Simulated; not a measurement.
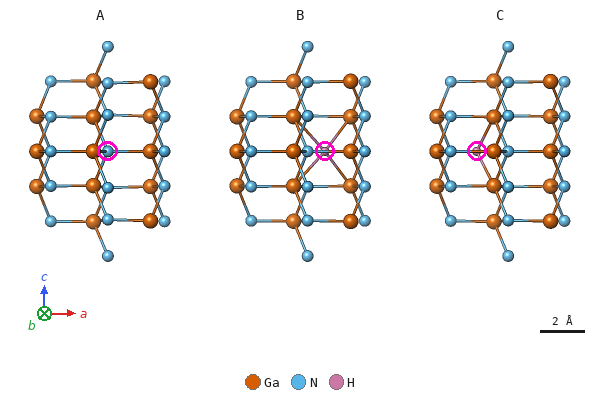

3 geometries from a converged minimum-energy path of a defect cell of composition Ga6HN6 (13 atoms in the cell), shuffled. A ball-and-stick model of the atoms within 4.9 Å of the middle of the path, seen along the b axis. The moving atom is ringed, with any periodic copies. Bonds to atoms that aren't drawn are left out.

Computed with DFT PBE, scalar-relativistic, plane waves, PAW. Set-up: plane-wave cutoff 420 eV; k-point mesh 3 × 3 × 3; Gaussian smearing 0.02 eV; spin collinear; 5 movable images; climbing image.

> Which frame is the top of the path?

A. In order along the path, whose images run from 0 to 6: B (image 1, +0.11 eV), A (image 3, +0.55 eV), C (image 6, 0.00 eV). The H atom travels furthest, 2.62 Å from end to end, along −a, on a straight line. At the highest image its nearest neighbour (Ga) is 1.94 Å away, against 1.99 Å at the start, and the surrounding atoms stand up to 0.06 Å off the mean of their end positions.

Limits of the set-up: the k-point mesh may be coarse for a cell with partly filled bands; the periodic images lie only 5.2 Å apart, so the values are limited by the cell's size.

A run of the PBE path search behind this (13 atoms in its input) took 6.4 min on 4 threads of Arm Neoverse V1, with a peak memory of 1.6 GiB. Launch command: `dft run input.yaml --threads 4 --pin off --max-ram 8192MiB --backend cpu --events-out ev --progress --plain --runs-dir out`. The host was shared with other jobs. The program was a development build.
